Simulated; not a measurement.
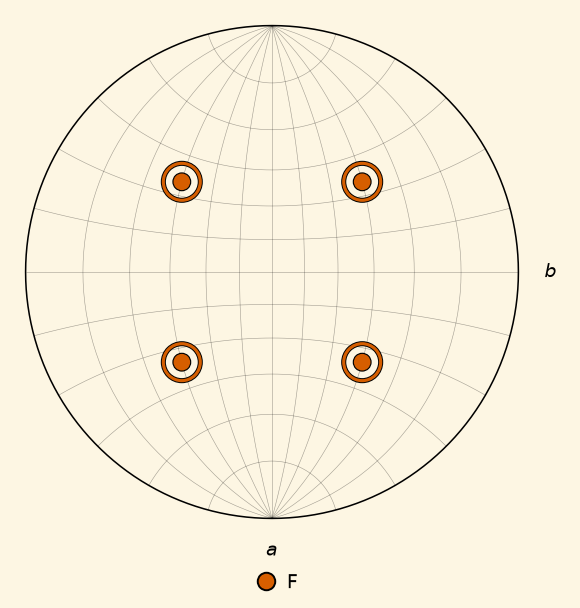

For CdF₂, the end point of a relaxation with DFT, r2SCAN+rVV10, plane waves, PAW: directions from one cadmium atom at (0, 0, 0) to its bonded neighbours, in stereographic projection down c (filled: above the plane of the page or in it, open: below). Symmetry computed with spglib at a tolerance of 0.002 Å; standard conventional cell.

Neighbours are counted up to 2.45 Å for F.

```
CELL_PARAMETERS angstrom
5.36516 0.00000 0.00000
0.00000 5.36516 0.00000
0.00000 0.00000 5.36516
ATOMIC_POSITIONS crystal
Cd 0.00000 0.00000 0.00000
F 0.25000 0.75000 0.75000
F 0.25000 0.25000 0.75000
Cd 0.00000 0.50000 0.50000
F 0.25000 0.25000 0.25000
F 0.25000 0.75000 0.25000
Cd 0.50000 0.00000 0.50000
F 0.75000 0.75000 0.25000
F 0.75000 0.25000 0.25000
Cd 0.50000 0.50000 0.00000
F 0.75000 0.25000 0.75000
F 0.75000 0.75000 0.75000
```

### How many neighbours are there, and at what angles?

8: 8 F at 2.32 Å. Angles between bonds: 71° (12×), 109° (12×), 180° (4×).

### What is the site's symmetry in the crystal?

Point group m-3m (Oh), order 48: three fourfold axes, four threefold axes, six twofold axes, nine mirror planes, an inversion centre. In Fm-3m (No. 225) this is Wyckoff position 4a.

The r2SCAN+rVV10 relaxation behind this (3 atoms in its input) took 18 s of wall time on 2 threads (processor not recorded). Command: `dft run input.yaml --threads 2 --pin off --max-ram 2211MiB --backend cpu --events-out ev --progress --plain --runs-dir out`. The program was a development build.
